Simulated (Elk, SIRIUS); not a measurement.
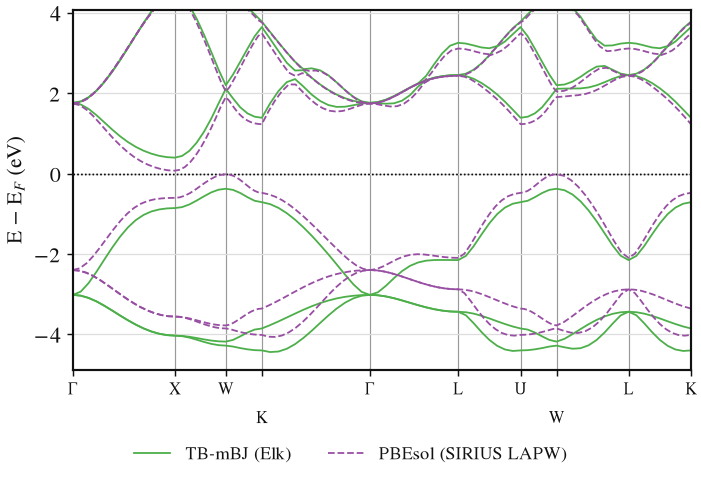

Band structures of zincblende SnS, space group F-43m (No. 216), 2 atoms in the primitive cell (cubic a = 6.530 Å), by two methods on the same cell. Each is counted from its own Fermi level.

**What changes from one method to the other?**

TB-mBJ (Elk) gives a gap of 0.77 eV along the path and PBEsol (SIRIUS LAPW) gives a gap of 0.09 eV along the path.

Settings. TB-mBJ (Elk): all-electron APW+lo, no spin polarisation, no spin-orbit coupling, 7×7×7 k mesh, Fermi-Dirac smearing of 0.05 eV (Elk). PBEsol (SIRIUS LAPW): all-electron FP-LAPW, no spin polarisation, no spin-orbit coupling, 7×7×7 k mesh, Fermi-Dirac smearing of 0.05 eV (SIRIUS).

The two runs differ in program as well. Spin-orbit coupling is left out, which matters for Sn. The usual form of SnS is layered orthorhombic. LDA, GGA and most meta-GGA functionals understate gaps. TB-mBJ (Elk): this is a model potential without an energy functional, so only levels have meaning.

Wall times with 2 atoms in the input: TB-mBJ band structure in Elk, 97 s on 2 threads of Arm Neoverse V2. The hosts were shared with other jobs.
